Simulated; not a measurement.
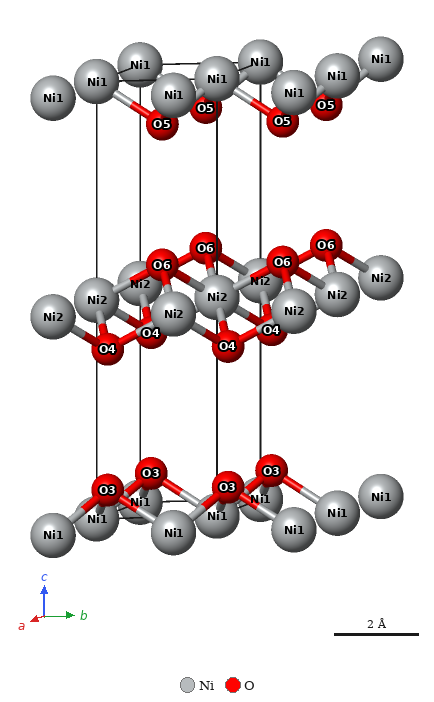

Fig. 1: The structure as given in the input (ball-and-stick view of the cell of the calculation, repeated 2 × 2 × 1, seen slightly off an axis; atoms are numbered from 1 in the order of the input). An atom can appear more than once, as a periodic image. Near neighbours in the periodic cell (some may lie outside the picture): Ni has 6 O at 1.93 Å; O has 3 Ni at 1.93 Å.

## Two runs on NiO$_{2}$

System: NiO$_{2}$ (6 atoms in the cell).
Method of run 1: DFT PBEsol+U, scalar-relativistic, plane waves, PAW, Ueff = 3 eV on Ni d, spin-polarised.

The structure derives from a Materials Project entry. Text and figures count atoms from 1; the logs count them from 0 in places.

### The input, run 1
```yaml
crystal:
  lattice:
    - [2.9121517351, 0.0, 0.0]
    - [-1.4560758676, 2.5219973823, 0.0]
    - [0.0, 0.0, 10.55527]
  atoms:
    - { symbol: Ni, position: [0.0, 0.0, 0.0], spin: 3.5 }
    - { symbol: Ni, position: [0.0, 0.0, 0.5], spin: 3.5 }
    - { symbol: O, position: [0.6666666667, 0.3333333333, 0.089079], spin: 2.5 }
    - { symbol: O, position: [0.6666666667, 0.3333333333, 0.410921], spin: 2.5 }
    - { symbol: O, position: [0.3333333333, 0.6666666667, 0.910921], spin: 2.5 }
    - { symbol: O, position: [0.3333333333, 0.6666666667, 0.589079], spin: 2.5 }
basis:
  ecutwfc: 420
kpoints:
  mp_grid: { grid: [12, 12, 4] }
hamiltonian:
  xc: pbesol
  hubbard: { sites: [{ species: Ni, l: d, u_eff: 3.0 }] }
scf:
  occupations: { method: gaussian, width: 0.05 }
output:
  forces: true
  stress: true
  eigenvalues: true
  populations: true
magnetization:
  spin_polarized: true
```

Command:
```bash
dft run input.yaml --threads 1 --pin off --max-ram 2560MiB --backend cpu --events-out ev --progress --plain --runs-dir out
```

Hardware: 1 thread of Intel Xeon @ 2.70GHz, 189 GiB of memory available, shared host.

### Output, shortened to warnings, some set-up lines, iterations and results (run 1)
```
Warning: where an SCF of this run starts from atoms to list the orders of its open shells, Ni (sites 0, 1, from 0) starts with 2.00 μB on its 3d shell, in the place of the 3.50 μB that the deck gives it: its open shells can hold no more by Hund's first rule. To start from spheres of the given moment, type scf.initial_density.shell_occupations: []
Warning: where an SCF of this run starts from atoms to list the orders of its open shells, O (sites 2, 3, 4, 5, from 0) starts with 2.00 μB on its 2p shell, in the place of the 2.50 μB that the deck gives it: its open shells can hold no more by Hund's first rule. To start from spheres of the given moment, type scf.initial_density.shell_occupations: []
WARN: the starting moments were not kept: the SCF closed with an absolute magnetisation of 5.3e-6 μB, where they sum to 17 μB in size (6 sites). That is at most 0.1 of that sum. Measured as dr2_m measures the in/out step, that magnetisation stands 1.2e-11 eV from none, at or under the dr2_threshold of 1.0e-7 eV: it is no larger than a step whose dr2_m would equal this threshold. The system may …
Basis set: ecut = 420 eV, 1523 PW (Γ), exchange–correlation on 40×40×144 points (8 copies of the dense FFT grid, shifted against one another)
Symmetry: 24 space group operations
k-points: 57 of 576
Initial density: superposition of atomic densities (chi_scale 0.1, normalization cell, long waves kept (reshape's long-wave potential 0.29 eV rms))
[...]
SCF iter   1: F=—  HF=-13846.701003 eV  |F-HF|=—  |Δ(HF+E_count)|=         —  Δρ=3.88e-1 (↑1.18e-1 ↓3.88e-1)  dr2=9.16e1  dr2_m=3.37e1  M=8.000 μB ∫|m|=8.067 μB  β_m=0.30  …
SCF iter   2: F=—  HF=-13838.376627 eV  |F-HF|=—  |Δ(HF+E_count)|=    8.32e0  Δρ=1.34e-1 (↑9.48e-2 ↓1.34e-1)  dr2=9.06e0  dr2_m=5.41e0  M=8.000 μB ∫|m|=8.142 μB  β_m=0.30  …
SCF iter   3: F=—  HF=-13838.102575 eV  |F-HF|=—  |Δ(HF+E_count)|=   2.74e-1  Δρ=6.66e-2 (↑6.19e-2 ↓6.66e-2)  dr2=1.01e0  dr2_m=2.74e0  M=7.927 μB ∫|m|=8.018 μB  β_m=0.30  …
SCF iter   4: F=—  HF=-13838.800600 eV  |F-HF|=—  |Δ(HF+E_count)|=   6.98e-1  Δρ=7.23e-2 (↑5.81e-2 ↓7.23e-2)  dr2=2.76e0  dr2_m=2.23e0  M=7.196 μB ∫|m|=7.320 μB  β_m=0.30  …
SCF iter   5: F=—  HF=-13839.302867 eV  |F-HF|=—  |Δ(HF+E_count)|=   5.02e-1  Δρ=7.15e-2 (↑7.01e-2 ↓7.15e-2)  dr2=3.05e-1  dr2_m=3.42e0  M=5.854 μB ∫|m|=6.006 μB  β_m=0.30  …
[... 34 lines ...]
SCF iter  12: F=—  HF=-13844.034863 eV  |F-HF|=—  |Δ(HF+E_count)|=   1.46e-2  Δρ=1.35e-2 (↑1.13e-2 ↓1.35e-2)  dr2=1.37e-1  dr2_m=4.48e-2  M=0.000 μB ∫|m|=0.296 μB  β_m=0.43  …
SCF iter  13: F=—  HF=-13844.021704 eV  |F-HF|=—  |Δ(HF+E_count)|=   1.32e-2  Δρ=1.39e-2 (↑1.12e-2 ↓1.39e-2)  dr2=4.11e-2  dr2_m=9.66e-2  M=0.000 μB ∫|m|=0.264 μB  β_m=0.72  …
SCF iter  14: F=—  HF=-13844.053674 eV  |F-HF|=—  |Δ(HF+E_count)|=   3.20e-2  Δρ=6.17e-3 (↑6.17e-3 ↓3.02e-3)  dr2=4.46e-2  dr2_m=3.31e-3  M=0.000 μB ∫|m|=0.179 μB  β_m=0.63  …
SCF iter  15: F=—  HF=-13844.064673 eV  |F-HF|=—  |Δ(HF+E_count)|=   1.10e-2  Δρ=5.87e-3 (↑5.72e-3 ↓5.87e-3)  dr2=1.92e-1  dr2_m=1.14e-3  M=0.000 μB ∫|m|=0.141 μB  β_m=0.41  …
SCF iter  16: F=—  HF=-13844.052776 eV  |F-HF|=—  |Δ(HF+E_count)|=   1.19e-2  Δρ=2.80e-3 (↑2.47e-3 ↓2.80e-3)  dr2=3.84e-2  dr2_m=9.86e-4  M=0.000 μB ∫|m|=0.138 μB  β_m=0.33  …
an SCF from ferromagnetic starting moments (2.00, 2.00, 2.50, 2.50, 2.50, 2.50 Bohr magnetons, atom by atom) was given up at its iteration 16, no further under the state that the run had reached than its residuals left open, since its moments had collapsed: that state stands; the SCF set out from …
WARN: the starting moments were not kept: the SCF closed with an absolute magnetisation of 5.3e-6 μB, where they sum to 17 μB in size (6 sites). That is at most 0.1 of that sum. Measured as dr2_m measures the in/out step, that magnetisation stands 1.2e-11 eV from none, at or under the dr2_threshold …
SCF converged after 27 iterations
Magnetization: 0.0000 μB (30.0000 up, 30.0000 down)
Absolute magnetization: 0.0000 μB (∫|ρ↑−ρ↓|, with the PAW one-centre terms)
Spin contamination: 0.0000 ħ² per cell (⟨S²⟩ above its minimum at these occupations)
[...]
```

The input of run 2 differs as follows (lines with − go, lines with + come):
```diff
-  hubbard: { sites: [{ species: Ni, l: d, u_eff: 3.0 }] }
+  hubbard: { sites: [{ species: Ni, l: d, u_eff: 5.0 }] }
+  write_density: true
+  write_potential: true
+  elf: true
+  volumetric_format: npy
```

How does run 2 compare with run 1?

The total energies belong to different models, so their difference says nothing on which is more stable or more accurate. The pressure goes from −14.85 to −14.56 GPa. The largest force goes from 0.926 to 0.868 eV/Å. On the same kind of shared host run 2 took about 1.4 times as long.

### Output, shortened to warnings, some set-up lines, iterations and results (run 2)
```
Warning: where an SCF of this run starts from atoms to list the orders of its open shells, Ni (sites 0, 1, from 0) starts with 2.00 μB on its 3d shell, in the place of the 3.50 μB that the deck gives it: its open shells can hold no more by Hund's first rule. To start from spheres of the given moment, type scf.initial_density.shell_occupations: []
Warning: where an SCF of this run starts from atoms to list the orders of its open shells, O (sites 2, 3, 4, 5, from 0) starts with 2.00 μB on its 2p shell, in the place of the 2.50 μB that the deck gives it: its open shells can hold no more by Hund's first rule. To start from spheres of the given moment, type scf.initial_density.shell_occupations: []
WARN: the starting moments were not kept: the SCF closed with an absolute magnetisation of 3.7e-5 μB, where they sum to 17 μB in size (6 sites). That is at most 0.1 of that sum. Measured as dr2_m measures the in/out step, that magnetisation stands 6.2e-10 eV from none, at or under the dr2_threshold of 1.0e-7 eV: it is no larger than a step whose dr2_m would equal this threshold. The system may …
Basis set: ecut = 420 eV, 1523 PW (Γ), exchange–correlation on 40×40×144 points (8 copies of the dense FFT grid, shifted against one another)
Symmetry: 24 space group operations
k-points: 57 of 576
Initial density: superposition of atomic densities (chi_scale 0.1, normalization cell, long waves kept (reshape's long-wave potential 0.29 eV rms))
[...]
SCF iter   1: F=—  HF=-13843.719500 eV  |F-HF|=—  |Δ(HF+E_count)|=         —  Δρ=3.86e-1 (↑1.18e-1 ↓3.86e-1)  dr2=9.04e1  dr2_m=3.36e1  M=8.000 μB ∫|m|=8.062 μB  β_m=0.30  …
SCF iter   2: F=—  HF=-13835.882766 eV  |F-HF|=—  |Δ(HF+E_count)|=    7.84e0  Δρ=1.16e-1 (↑9.38e-2 ↓1.16e-1)  dr2=5.96e0  dr2_m=4.94e0  M=8.000 μB ∫|m|=8.139 μB  β_m=0.30  …
SCF iter   3: F=—  HF=-13835.813349 eV  |F-HF|=—  |Δ(HF+E_count)|=   6.94e-2  Δρ=6.50e-2 (↑6.02e-2 ↓6.50e-2)  dr2=9.58e-1  dr2_m=2.59e0  M=8.000 μB ∫|m|=8.093 μB  β_m=0.30  …
SCF iter   4: F=—  HF=-13836.480585 eV  |F-HF|=—  |Δ(HF+E_count)|=   6.67e-1  Δρ=6.71e-2 (↑4.31e-2 ↓6.71e-2)  dr2=2.22e0  dr2_m=1.60e0  M=7.910 μB ∫|m|=8.013 μB  β_m=0.30  …
SCF iter   5: F=—  HF=-13836.872116 eV  |F-HF|=—  |Δ(HF+E_count)|=   3.92e-1  Δρ=5.61e-2 (↑5.37e-2 ↓5.61e-2)  dr2=2.83e-1  dr2_m=2.04e0  M=6.815 μB ∫|m|=6.934 μB  β_m=0.30  …
[... 48 lines ...]
SCF iter  22: F=—  HF=-13841.983460 eV  |F-HF|=—  |Δ(HF+E_count)|=   4.98e-4  Δρ=6.76e-4 (↑3.89e-4 ↓6.76e-4)  dr2=1.16e-4  dr2_m=1.83e-4  M=0.000 μB ∫|m|=0.591 μB  β_m=0.22  …
SCF iter  23: F=—  HF=-13841.984081 eV  |F-HF|=—  |Δ(HF+E_count)|=   6.21e-4  Δρ=4.86e-4 (↑3.52e-4 ↓4.86e-4)  dr2=4.30e-5  dr2_m=1.14e-4  M=0.000 μB ∫|m|=0.495 μB  β_m=0.30  …
SCF iter  24: F=—  HF=-13841.984967 eV  |F-HF|=—  |Δ(HF+E_count)|=   8.86e-4  Δρ=2.60e-4 (↑2.60e-4 ↓2.54e-4)  dr2=1.82e-5  dr2_m=4.41e-5  M=0.000 μB ∫|m|=0.307 μB  β_m=0.55  …
SCF iter  25: F=—  HF=-13841.985486 eV  |F-HF|=—  |Δ(HF+E_count)|=   5.19e-4  Δρ=1.35e-4 (↑1.34e-4 ↓1.35e-4)  dr2=2.81e-5  dr2_m=7.06e-6  M=0.000 μB ∫|m|=0.068 μB  β_m=0.73  …
SCF iter  26: F=—  HF=-13841.985536 eV  |F-HF|=—  |Δ(HF+E_count)|=   5.01e-5  Δρ=2.79e-4 (↑2.79e-4 ↓2.40e-4)  dr2=2.56e-4  dr2_m=4.06e-6  M=0.000 μB ∫|m|=0.057 μB  β_m=0.53  …
an SCF from ferromagnetic starting moments (2.00, 2.00, 2.50, 2.50, 2.50, 2.50 Bohr magnetons, atom by atom) was given up at its iteration 26, 0.01 meV above the state that the run had reached, since its moments had collapsed: that state stands; the SCF set out from the atoms and, under a Hubbard …
WARN: the starting moments were not kept: the SCF closed with an absolute magnetisation of 3.7e-5 μB, where they sum to 17 μB in size (6 sites). That is at most 0.1 of that sum. Measured as dr2_m measures the in/out step, that magnetisation stands 6.2e-10 eV from none, at or under the dr2_threshold …
SCF converged after 31 iterations
Magnetization: 0.0000 μB (30.0000 up, 30.0000 down)
Absolute magnetization: 0.0000 μB (∫|ρ↑−ρ↓|, with the PAW one-centre terms)
Spin contamination: 0.0000 ħ² per cell (⟨S²⟩ above its minimum at these occupations)
[...]
```

### The two runs side by side

```tsv
quantity	run 1	run 2
outcome	converged	converged
free energy per atom (eV)	−2307.3419	−2306.9976
gap on the mesh (eV)	1.30	1.29
net moment of the cell (μB)	0.00	0.00
absolute moment of the cell (μB)	0.00	0.00
pressure (GPa)	−14.85	−14.56
largest force (eV/Å)	0.926	0.868
irreducible k-points	57	57
plane waves at Γ	1523	1523
wall time (shared host)	4.4 min	6.3 min
```

For both runs: The electronic state found may not be the lowest one. Warnings: some starting moments were not kept.
